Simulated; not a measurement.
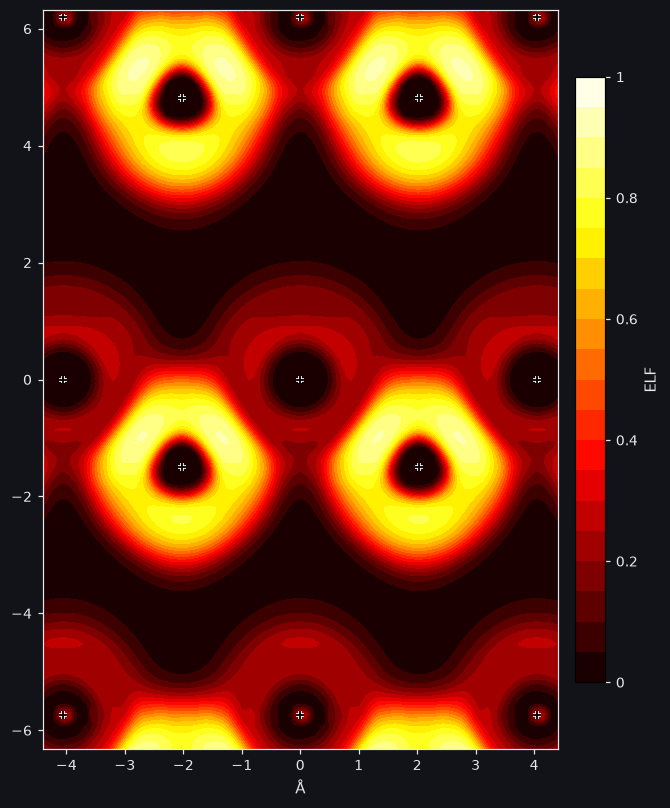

The ELF on a plane through atoms (crosses mark nuclei in the plane).

All numbers below come from DFT r2SCAN, scalar-relativistic, plane waves, PAW.

Candidates:
A. GeS (slab), a = 3.59 Å, b = 4.55 Å, c = 40.89 Å, α = 90.00°, β = 90.00°, γ = 90.00°. 
B. InGaP₂, a = 13.47 Å, b = 4.05 Å, c = 11.93 Å, α = 90.00°, β = 114.28°, γ = 90.00°. Space group Cm; a cell that goes back to a database of computed crystals (as listed there, or changed since), not necessarily the ambient phase; not relaxed (largest force 2.0 eV/Å); computed pressure about −4 GPa in this cell.

Which candidate gave the map?

Answer. Candidate B: InGaP₂ on the (100) plane of the conventional cell, which holds In, Ga and P. In–P (2.52 Å): the ELF peaks at about 0.90 in the valence shell of P, 0.9 Å from its nucleus, and is about 0.55 at the midpoint. Ga–P (2.45 Å): the ELF peaks at about 0.90 in the valence shell of P, 0.9 Å from its nucleus, and is about 0.80 at the midpoint.

Run times: of two timed runs behind this (r2SCAN single point; inputs of 12 to 16 atoms), the shorter needed 54 s of wall time and the longer 86 s, on 2 threads of Intel Xeon 6975P-C (Granite Rapids). The hosts were shared, so the times are rough. The program was a development build.
